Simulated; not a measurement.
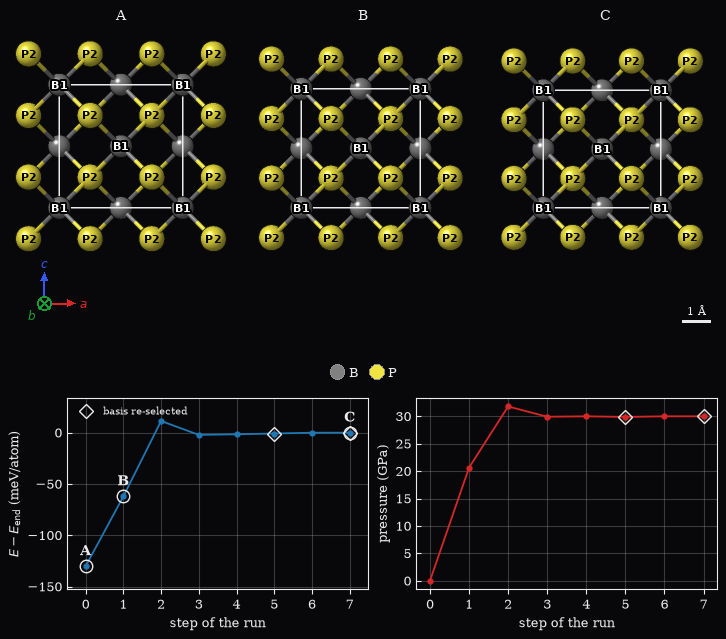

Frames of a relaxation of crystalline BP (set up in F-43m), marked on the history of the run. Style: ball-and-stick. Shown: the conventional cell (4 times the calculation's cell), along the b axis. Lengths and directions refer to the drawn axes.

Case: relaxed at 30 GPa.

These are results of DFT PBE, scalar-relativistic, plane waves, PAW, not measurements.

Input
```yaml
crystal:
  lattice:
    - [0.0, 2.2741905837, 2.2741905837]
    - [2.2741905837, 0.0, 2.2741905837]
    - [2.2741905837, 2.2741905837, 0.0]
  atoms:
    - { symbol: B, position: [0.0, 0.0, 0.0] }
    - { symbol: P, position: [0.75, 0.75, 0.75] }
basis:
  ecutwfc: 420
kpoints:
  mp_grid: { grid: [10, 10, 10] }
hamiltonian:
  xc: pbe
scf:
  occupations: { method: fixed }
output:
  forces: true
  stress: true
  eigenvalues: true
relax:
  adjacent_minimum: "off"
  f_tol: 0.001
  max_steps: 60
  cell: { stress_tol: 0.02, p_target: 30.0 }
```

Run as
```bash
dft run input.yaml --threads 1 --pin off --max-ram 3072MiB --backend cpu --events-out ev --progress --plain --runs-dir out
```

Question: Describe the path.

Answer: The atoms keep their places relative to the cell (all moves are under 0.005 Å). Cell: a = b = c 4.548 → 4.338 Å (−4.6 %). Volume −13.2 %. Near-neighbour distances that change, for instance: B1–P2 1.970 → 1.879 Å. The space group stays F-43m (No. 216). Over 5 accepted moves (7 points after the start) the energy rises by 130 meV per atom. With the target pressure of 30 GPa, the enthalpy E + pV changes by −161 meV per atom. All forces vanish by symmetry, so only the cell relaxes. The pressure goes from 0.01 to 30.00 GPa. The SCF was repeated twice at an unchanged geometry on a basis and grid sized afresh for the cell, which shifted the energy by 0.8 meV per atom at most. Energy changes below include the shifts from bases selected anew. From step 0 to 1: volume −9.9 %, energy +68.1 meV per atom. From step 1 to 7: volume −3.7 %, energy +62.1 meV per atom.

```tsv
step	E − E(0), meV/atom	pressure, GPa	volume, Å³/atom	note
0	0.00	0.01	11.762	
1	68.09	20.64	10.598	
2	141.59	31.80	10.143	
3	128.07	29.92	10.214	
4	128.62	30.00	10.211	
5	129.38	29.89	10.211	same geometry, new basis
6	130.16	30.00	10.207	
7	130.18	30.00	10.207	same geometry, new basis
```

Run time: the PBE cell relaxation behind this (2 atoms in its input) took 3.7 s on one thread of AMD EPYC 9R45 (Zen 5), with a peak memory of 0.35 GiB. The host was shared with other jobs. The program was a development build.
